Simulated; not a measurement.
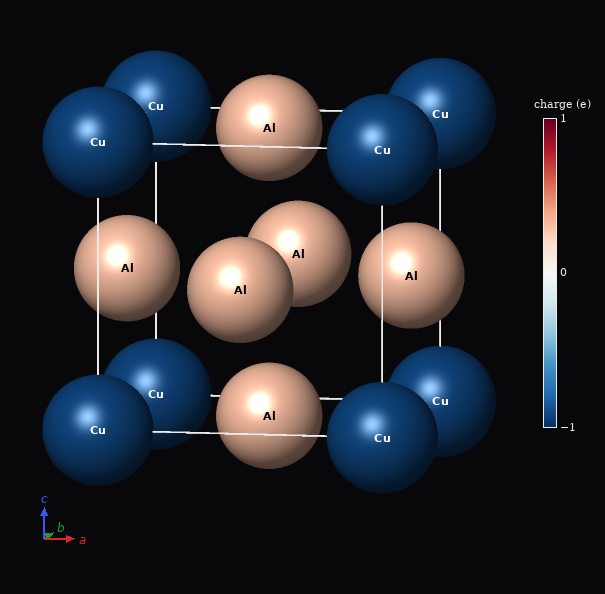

The structure above is drawn in spheres-only style and viewed slightly off an axis. The box is the simulation cell; atoms on or close to its faces, edges and corners are drawn wherever they repeat. The atoms of this Al3Cu cell are coloured by their Bader charge.

Method used: DFT r2SCAN, scalar-relativistic, plane waves, PAW. It ran with 500 eV cutoff, Brillouin-zone sampling on a 12×12×12 mesh, Gaussian smearing of 0.1 eV, no spin polarisation.

**Which way does the charge move?**

Most positive: Al; most negative: Cu. Charges: about Al +0.3 e; Cu -0.9 e.

Starting structure: a structure listed in the Materials Project. Earlier steps of the study may have refined or changed the cell and positions. A calculation with the program used it as input.

Timing: a run of the r2SCAN single point behind this (4 atoms in its input) needed 2.2 min (wall time) on one thread of AMD EPYC 7571, with a peak memory of 0.62 GiB. The host was shared, and the program was a development build.
